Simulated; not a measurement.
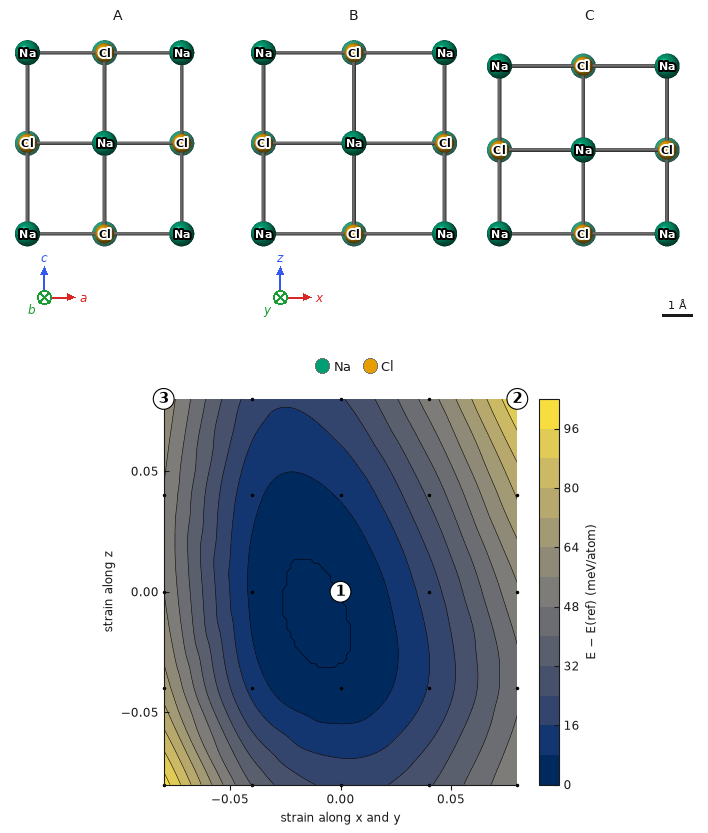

A scan of a crystal of NaCl (Fm-3m): the cell is strained equally along x and y and separately along z, with the atoms kept at their fractional coordinates. x, y and z are the Cartesian axes of the input. The map is interpolated between the computed points (dots). The frames are shuffled; each belongs to one numbered point. A ball-and-stick model of the conventional cell (4 times the calculation's cell), seen along the b axis. Lengths and directions refer to the drawn axes.

The calculation used DFT PBEsol, scalar-relativistic, plane waves, PAW. Set-up: plane-wave cutoff 420 eV; k-point mesh 8 × 8 × 8; occupations gaussian; smearing width 0.05 eV; no spin polarisation. Energies (free energies at the smearing named) are counted from the cell as listed in its source, which wasn't relaxed.

Which frame belongs to which numbered point?

Answer. Point 1 is frame C, at (0.000, 0.000) and 0.0 meV/atom; 2 is frame B, at (0.080, 0.080) and 95.9 meV/atom; 3 is frame A, at (−0.080, 0.080) and 61.7 meV/atom. In pairs of (strain along x and y; strain along z): the lowest computed point lies at (0.000, 0.000) (0.0 meV/atom), the highest at (−0.080, −0.080) (100.4 meV/atom). The valley is tilted: raising the in-plane strain is made harder by raising the strain along z. Over the ranges scanned the energy rises more along the first axis, the in-plane strain. The pressure runs from −3.7 GPa at (0.080, 0.080) to 9.4 GPa at (−0.080, −0.080).

Time and hardware: 25 of the runs behind this (PBEsol single point; inputs of 2 atoms) needed 0.87 to 2.3 s of wall time each (median 1.6 s), on one thread of Arm Neoverse V2. Launch command: `dft run input.yaml --threads 1 --pin off --max-ram 2560MiB --backend cpu --events-out ev --progress --plain --runs-dir out`. The hosts were shared, and the program was a development build.
